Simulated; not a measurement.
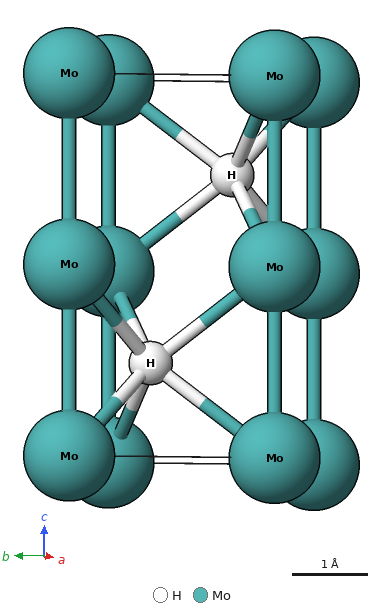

The starting point is a symmetric starting cell of MoH. A ball-and-stick model of the cell of the calculation, seen from a free direction.

Method: DFT PBE, scalar-relativistic, plane waves, PAW. Set-up: plane-wave cutoff 420 eV; k-point mesh 18 × 18 × 8; occupations gaussian; smearing width 0.1 eV; no spin polarisation.

The variant: All lengths are scaled by −3.5 % (volume −10.0 %), the atoms keeping their fractional coordinates. No relaxation follows. The starting cell wasn't computed here and needn't be at equilibrium, so the pressure needn't be due to the change alone.

**What does the calculation give for the changed structure?**

The pressure is 23.8 GPa (not all of it need come from the change, since the unchanged cell can be under pressure at this level too). The principal stresses (compression positive) are 25.6 GPa along c and 22.9 GPa across it. All forces vanish by symmetry. Near-neighbour distances before and after: Mo–Mo 2.570 → 2.481 Å, H–Mo 2.124 → 2.050 Å. The space group stays P6_3/mmc (No. 194).

Drawn alike, the variant:

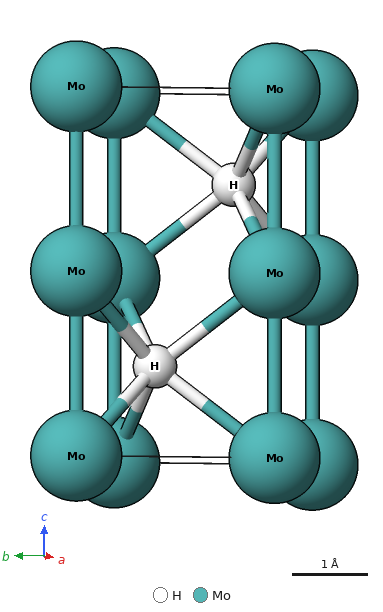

The PBE single point behind this (4 atoms in its input) took 8.8 s on one thread (processor not recorded). The program was a development build.
